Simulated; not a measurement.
# What a change does: band-structure calculation on Cd$_{3}$P$_{2}$

System: Cd$_{3}$P$_{2}$ (P4₂/nmc, 40 atoms in the cell).
Method of the first run: DFT PBE, scalar-relativistic, plane waves, PAW, no spin polarisation.

The structure derives from a Materials Project entry. Text and figures count atoms from 1; the logs count them from 0 in places.

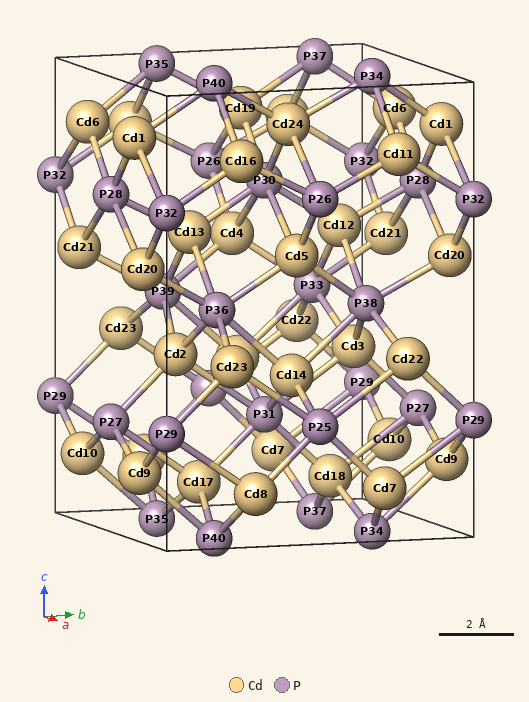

**Figure 1.** The structure (ball-and-stick view of the cell of the calculation, seen slightly off an axis; atoms are numbered from 1 in the order of the input).

The input, the first run:
```yaml
crystal:
  lattice:
    - [8.863504324, 0.0, 0.0]
    - [0.0, 8.863504324, 0.0]
    - [0.0, 0.0, 12.4499963003]
  atoms:
    - { symbol: Cd, position: [0.7101402129, 0.0, 0.8835798992] }
    - { symbol: Cd, position: [0.5, 0.2101402129, 0.3835798992] }
    - { symbol: Cd, position: [0.5, 0.7898597871, 0.3835798992] }
    - { symbol: Cd, position: [0.2101402129, 0.5, 0.6164201008] }
    - { symbol: Cd, position: [0.7898597871, 0.5, 0.6164201008] }
    - { symbol: Cd, position: [0.2898597871, 0.0, 0.8835798992] }
    - { symbol: Cd, position: [0.0, 0.7101402129, 0.1164201008] }
    - { symbol: Cd, position: [0.0, 0.2898597871, 0.1164201008] }
    - { symbol: Cd, position: [0.7562036705, 0.0, 0.1508800762] }
    - { symbol: Cd, position: [0.2437963295, 0.0, 0.1508800762] }
    - { symbol: Cd, position: [0.0, 0.7562036705, 0.8491199238] }
    - { symbol: Cd, position: [0.5, 0.7437963295, 0.6508800762] }
    - { symbol: Cd, position: [0.5, 0.2562036705, 0.6508800762] }
    - { symbol: Cd, position: [0.7437963295, 0.5, 0.3491199238] }
    - { symbol: Cd, position: [0.2562036705, 0.5, 0.3491199238] }
    - { symbol: Cd, position: [0.0, 0.2437963295, 0.8491199238] }
    - { symbol: Cd, position: [0.5, 0.2861204039, 0.1012501541] }
    - { symbol: Cd, position: [0.5, 0.7138795961, 0.1012501541] }
    - { symbol: Cd, position: [0.2861204039, 0.5, 0.8987498459] }
    - { symbol: Cd, position: [0.7861204039, 0.0, 0.6012501541] }
    - { symbol: Cd, position: [0.2138795961, 0.0, 0.6012501541] }
    - { symbol: Cd, position: [0.0, 0.7861204039, 0.3987498459] }
    - { symbol: Cd, position: [0.0, 0.2138795961, 0.3987498459] }
    - { symbol: Cd, position: [0.7138795961, 0.5, 0.8987498459] }
    - { symbol: P, position: [0.0, 0.5, 0.2581353773] }
    - { symbol: P, position: [0.0, 0.5, 0.7581353773] }
    - { symbol: P, position: [0.5, 0.0, 0.2418646227] }
    - { symbol: P, position: [0.5, 0.0, 0.7418646227] }
    - { symbol: P, position: [0.0, 0.0, 0.2571259058] }
    - { symbol: P, position: [0.5, 0.5, 0.7571259058] }
    - { symbol: P, position: [0.5, 0.5, 0.2428740942] }
    - { symbol: P, position: [0.0, 0.0, 0.7428740942] }
    - { symbol: P, position: [0.2573541237, 0.7426458763, 0.5] }
    - { symbol: P, position: [0.7573541237, 0.7573541237, 0.0] }
    - { symbol: P, position: [0.2426458763, 0.2426458763, 0.0] }
    - { symbol: P, position: [0.7426458763, 0.2573541237, 0.5] }
    - { symbol: P, position: [0.2426458763, 0.7573541237, 0.0] }
    - { symbol: P, position: [0.7426458763, 0.7426458763, 0.5] }
    - { symbol: P, position: [0.2573541237, 0.2573541237, 0.5] }
    - { symbol: P, position: [0.7573541237, 0.2426458763, 0.0] }
basis:
  ecutwfc: 420
kpoints:
  mp_grid: { grid: [4, 4, 4] }
  band_path:
    path:
      - [[0.0, 0.0, 0.0], [0.0, 0.5, 0.0], [0.5, 0.5, 0.0], [0.0, 0.0, 0.0], [0.0, 0.0, 0.5], [0.0, 0.5, 0.5], [0.5, 0.5, 0.5], [0.0, 0.0, 0.5]]
      - [[0.0, 0.5, 0.0], [0.0, 0.5, 0.5]]
      - [[0.5, 0.5, 0.0], [0.5, 0.5, 0.5]]
    npoints: 10
hamiltonian:
  xc: pbe
scf:
  occupations: { method: gaussian, width: 0.1 }
  n_extra_bands: 100
output:
  forces: true
  stress: true
  eigenvalues: true
  populations: true
  dos: { projected: true, de: 0.02, nscf_kmesh: { grid: [6, 6, 6] } }
  bader: false
  write_density: true
  write_potential: true
  elf: true
  volumetric_format: npy
```

Command:
```bash
dft run input.yaml --threads 8 --pin off --max-ram 22528MiB --backend cpu --events-out ev --progress --plain --runs-dir out
```

Hardware: 8 threads of AMD EPYC (Zen 3), 189 GiB of memory available, shared host.

Output, shortened to warnings, some set-up lines, iterations and results (the first run):
```
Basis set: ecut = 420 eV, 19081 PW (Γ), exchange–correlation on 120×120×180 points (8 copies of the dense FFT grid, shifted against one another)
Symmetry: 16 space group operations
k-points: 18 of 64
Initial density: superposition of atomic densities (neutral atoms: chi_scale 0, normalization atom), corrected by the library's trained network
[...]
SCF iter   1: F=—  HF=-210200.916377 eV  |F-HF|=—  |Δ(HF+E_count)|=         —  Δρ=1.25e-3  dr2=2.89e-2  ethr=1.77e-3  ⟨swp⟩=6.1  Hψ=29321  notcnv=0  defer=1024
SCF iter   2: F=—  HF=-210200.903675 eV  |F-HF|=—  |Δ(HF+E_count)|=   1.27e-2  Δρ=6.29e-4  dr2=6.05e-3  ethr=5.16e-6  ⟨swp⟩=3.0  Hψ=11821  notcnv=0  defer=1041
SCF iter   3: F=—  HF=-210200.904228 eV  |F-HF|=—  |Δ(HF+E_count)|=   5.54e-4  Δρ=1.71e-4  dr2=3.07e-4  ethr=1.08e-6  ⟨swp⟩=2.0  Hψ=8483  notcnv=0  defer=1041
SCF iter   4: F=—  HF=-210200.904420 eV  |F-HF|=—  |Δ(HF+E_count)|=   1.92e-4  Δρ=6.85e-5  dr2=6.95e-5  ethr=5.47e-8  ⟨swp⟩=2.1  Hψ=8484  notcnv=0  defer=1041
SCF iter   5: F=—  HF=-210200.904051 eV  |F-HF|=—  |Δ(HF+E_count)|=   3.69e-4  Δρ=2.13e-5  dr2=6.42e-6  ethr=1.24e-8  ⟨swp⟩=2.0  Hψ=8483  notcnv=0  defer=1041
SCF iter   6: F=—  HF=-210200.904060 eV  |F-HF|=—  |Δ(HF+E_count)|=   8.67e-6  Δρ=9.03e-6  dr2=1.61e-6  ethr=1.15e-9  ⟨swp⟩=3.0  Hψ=8848  notcnv=0  defer=1041
SCF iter   7: F=-210200.904061 eV  HF=-210200.904061 eV  |F-HF|=4.19e-8  |Δ(HF+E_count)|=   1.14e-6  Δρ=2.33e-6  dr2=9.10e-8  ethr=1.79e-11  ⟨swp⟩=20.6  Hψ=63065  notcnv=0
SCF 1 converged in 7 iterations: F = -210200.904061 eV  dr2 = 9.10e-8
NSCF: frozen V_eff on 93 k-points
NSCF: frozen V_eff on 40 k-points
SCF converged after 7 iterations
Free energy (F): -210200.904061 eV
Harris-Foulkes:  -210200.904061 eV  (|F-HF|=4.19e-8)
Internal energy: -210200.900296 eV  (E = F + TS)
E sigma→0 (E₀):  -210200.902179 eV
Entropy (-TS):   -0.003765 eV (-0.094 meV/atom)
Fermi energy:    8.987555 eV
--- Per-component energies (eV) ---
  E_band       = -11624.403202
  E_kinetic    = 13212.617860
  E_local      = -90963.415603  (includes V_loc(G=0)·N_el)
  E_nonlocal   = 1331.515567
  E_hartree    = 42070.460486
  E_xc         = -5217.946854
  E_vxc        = -6281.042732  (∫ρ·V_xc dr)
  E_paw        = -107095.728595  (= ΣΔE_a)
  E_vpaw       = -13064.990558  (= ΣTr[D̂ρ^β])
  E_aug_tail   = 0.000369  (compensation charges beyond the density's cutoff)
  E_ewald      = -63538.403526
  E_smearing   = -0.003765  (= −TS)
  E_closure    = 0.000000  (closes the sum)
  Σ components = -210200.904061   (vs F -210200.904061, Δ=0.00e0)
--- Forces (eV/Å), atoms counted from 1 ---
  atom   1  Cd    -0.00045169     0.00000000    -0.00052537
  atom   2  Cd    -0.00000000    -0.00045169    -0.00052537
  atom   3  Cd    -0.00000000     0.00045169    -0.00052537
  atom   4  Cd    -0.00045169     0.00000000     0.00052537
  atom   5  Cd     0.00045169     0.00000000     0.00052537
  atom   6  Cd     0.00045169     0.00000000    -0.00052537
  atom   7  Cd     0.00000000    -0.00045169     0.00052537
  atom   8  Cd     0.00000000     0.00045169     0.00052537
  atom   9  Cd    -0.00018043     0.00000000     0.00164631
  atom  10  Cd     0.00018043     0.00000000     0.00164631
  atom  11  Cd    -0.00000000    -0.00018043    -0.00164631
  atom  12  Cd     0.00000000     0.00018043     0.00164631
  atom  13  Cd     0.00000000    -0.00018043     0.00164631
  atom  14  Cd     0.00018043     0.00000000    -0.00164631
  atom  15  Cd    -0.00018043     0.00000000    -0.00164631
  atom  16  Cd    -0.00000000     0.00018043    -0.00164631
  atom  17  Cd     0.00000000    -0.00022023     0.00076157
  atom  18  Cd     0.00000000     0.00022023     0.00076157
  atom  19  Cd    -0.00022023     0.00000000    -0.00076157
  atom  20  Cd    -0.00022023     0.00000000     0.00076157
  atom  21  Cd     0.00022023     0.00000000     0.00076157
  atom  22  Cd    -0.00000000    -0.00022023    -0.00076157
  atom  23  Cd    -0.00000000     0.00022023    -0.00076157
  atom  24  Cd     0.00022023     0.00000000    -0.00076157
  atom  25  P     -0.00000000     0.00000000     0.00053303
  atom  26  P     -0.00000000     0.00000000     0.00053303
  atom  27  P     -0.00000000     0.00000000    -0.00053303
  atom  28  P      0.00000000     0.00000000    -0.00053303
[...]
```

The input of the second run differs as follows (lines with − go, lines with + come):
```diff
-  ecutwfc: 420
+  ecutwfc: 500
-  xc: pbe
+  xc: r2scan
-  write_density: true
-  write_potential: true
-  elf: true
-  volumetric_format: npy
```

Predict how the results change.

The total energies belong to different methods, so their difference says nothing on which is more stable or more accurate. A gap of 0.31 eV opens on the mesh, where the first run has none. The pressure goes from 0.00 to −1.48 GPa. The functional changes from PBE to r2SCAN. The SCF takes 8 iterations against 7. The plane waves at Γ go from 19081 to 24761. On the same kind of shared host the second run took about 1.5 times as long.

Output, shortened to warnings, some set-up lines, iterations and results (the second run):
```
Basis set: ecut = 500 eV, 24761 PW (Γ), exchange–correlation on 288×288×384 points (64 copies of the dense FFT grid, shifted against one another)
Symmetry: 16 space group operations
k-points: 18 of 64
Initial density: superposition of atomic densities (neutral atoms: chi_scale 0, normalization atom), corrected by the library's trained network
[...]
SCF iter   1: F=—  HF=-210588.725490 eV  |F-HF|=—  |Δ(HF+E_count)|=         —  Δρ=5.75e-3  dr2=2.25e-1  dr2_τ=2.79e-1  ethr=1.77e-3  ⟨swp⟩=6.1  Hψ=29199  notcnv=0  defer=1033
SCF iter   2: F=—  HF=-210588.848169 eV  |F-HF|=—  |Δ(HF+E_count)|=   1.23e-1  Δρ=3.18e-3  dr2=5.35e-2  dr2_τ=8.39e-3  ethr=4.02e-5  ⟨swp⟩=2.0  Hψ=11200  notcnv=0  defer=1341
SCF iter   3: F=—  HF=-210588.863351 eV  |F-HF|=—  |Δ(HF+E_count)|=   1.52e-2  Δρ=7.15e-4  dr2=4.87e-3  dr2_τ=1.65e-4  ethr=9.56e-6  ⟨swp⟩=2.0  Hψ=8473  notcnv=0  defer=1341
SCF iter   4: F=—  HF=-210588.864674 eV  |F-HF|=—  |Δ(HF+E_count)|=   1.32e-3  Δρ=1.55e-4  dr2=2.78e-4  dr2_τ=1.46e-5  ethr=8.71e-7  ⟨swp⟩=2.0  Hψ=8480  notcnv=0  defer=1341
SCF iter   5: F=—  HF=-210588.864771 eV  |F-HF|=—  |Δ(HF+E_count)|=   9.66e-5  Δρ=4.76e-5  dr2=3.61e-5  dr2_τ=1.01e-6  ethr=4.96e-8  ⟨swp⟩=2.0  Hψ=8362  notcnv=0  defer=1341
SCF iter   6: F=—  HF=-210588.865641 eV  |F-HF|=—  |Δ(HF+E_count)|=   8.70e-4  Δρ=1.16e-5  dr2=3.09e-6  dr2_τ=1.08e-7  ethr=6.45e-9  ⟨swp⟩=2.0  Hψ=8479  notcnv=0  defer=1341
SCF iter   7: F=—  HF=-210588.865642 eV  |F-HF|=—  |Δ(HF+E_count)|=   3.72e-7  Δρ=4.20e-6  dr2=3.51e-7  dr2_τ=1.14e-8  ethr=5.51e-10  ⟨swp⟩=2.9  Hψ=8623  notcnv=0  defer=1341
SCF iter   8: F=-210588.865642 eV  HF=-210588.865642 eV  |F-HF|=8.03e-9  |Δ(HF+E_count)|=   6.55e-8  Δρ=1.28e-6  dr2=2.10e-8  dr2_τ=1.98e-9  ethr=1.79e-11  ⟨swp⟩=14.5  …
SCF 1 converged in 8 iterations: F = -210588.865642 eV  dr2 = 2.10e-8
NSCF: frozen V_eff on 93 k-points
NSCF: frozen V_eff on 40 k-points
SCF converged after 8 iterations
Free energy (F): -210588.865642 eV
Harris-Foulkes:  -210588.865642 eV  (|F-HF|=8.03e-9)
Internal energy: -210588.865372 eV  (E = F + TS)
E sigma→0 (E₀):  -210588.865507 eV
Entropy (-TS):   -0.000269 eV (-0.007 meV/atom)
Fermi energy:    8.941859 eV
--- Per-component energies (eV) ---
  E_band       = -12237.131684
  E_kinetic    = 13224.661704
  E_local      = -91023.772859  (includes V_loc(G=0)·N_el)
  E_nonlocal   = 1347.471562
  E_hartree    = 42129.793417
  E_xc         = -4968.448397
  E_vxc        = -6935.810098  (∫ρ·V_xc dr)
  E_paw        = -107745.159448  (= ΣΔE_a)
  E_vpaw       = -13572.746410  (= ΣTr[D̂ρ^β])
  E_aug_tail   = 0.000146  (compensation charges beyond the density's cutoff)
  E_vtau       = 463.465479  (kinetic-family band-sum trace: ∫τ·v_τ [+ j·A + Jᵃ·Aᵃ] dr)
  E_ewald      = -63538.403526
  E_core_change = -15.007971  (= ΣΔE_core)
  E_smearing   = -0.000269  (= −TS)
  E_closure    = -0.000000  (closes the sum)
  Σ components = -210588.865642   (vs F -210588.865642, Δ=0.00e0)
--- Forces (eV/Å), atoms counted from 1 ---
  atom   1  Cd    -0.01665978     0.00000000     0.00169954
  atom   2  Cd    -0.00000000    -0.01665978     0.00169954
  atom   3  Cd    -0.00000000     0.01665978     0.00169954
  atom   4  Cd    -0.01665978     0.00000000    -0.00169954
  atom   5  Cd     0.01665978     0.00000000    -0.00169954
  atom   6  Cd     0.01665978     0.00000000     0.00169954
  atom   7  Cd     0.00000000    -0.01665978    -0.00169954
  atom   8  Cd     0.00000000     0.01665978    -0.00169954
  atom   9  Cd    -0.00003888     0.00000000     0.01697735
  atom  10  Cd     0.00003888     0.00000000     0.01697735
  atom  11  Cd    -0.00000000    -0.00003888    -0.01697735
  atom  12  Cd     0.00000000     0.00003888     0.01697735
  atom  13  Cd     0.00000000    -0.00003888     0.01697735
  atom  14  Cd     0.00003888     0.00000000    -0.01697735
  atom  15  Cd    -0.00003888     0.00000000    -0.01697735
  atom  16  Cd    -0.00000000     0.00003888    -0.01697735
  atom  17  Cd     0.00000000     0.00954030    -0.00337456
  atom  18  Cd     0.00000000    -0.00954030    -0.00337456
  atom  19  Cd     0.00954030     0.00000000     0.00337456
  atom  20  Cd     0.00954030     0.00000000    -0.00337456
  atom  21  Cd    -0.00954030     0.00000000    -0.00337456
  atom  22  Cd    -0.00000000     0.00954030     0.00337456
  atom  23  Cd    -0.00000000    -0.00954030     0.00337456
  atom  24  Cd    -0.00954030     0.00000000     0.00337456
  atom  25  P      0.00000000     0.00000000     0.01372634
  atom  26  P     -0.00000000     0.00000000     0.01372634
[...]
```

The two runs side by side:

| quantity | the first run | the second run |
| --- | --- | --- |
| outcome | converged | converged |
| free energy per atom (eV) | −5255.0226 | −5264.7216 |
| gap on the mesh (eV) | 0.00 | 0.31 |
| pressure (GPa) | 0.00 | −1.48 |
| largest force (eV/Å) | 0.002 | 0.018 |
| SCF iterations | 7 | 8 |
| irreducible k-points | 18 | 18 |
| plane waves at Γ | 19081 | 24761 |
| wall time (shared host) | 21 min | 32 min |
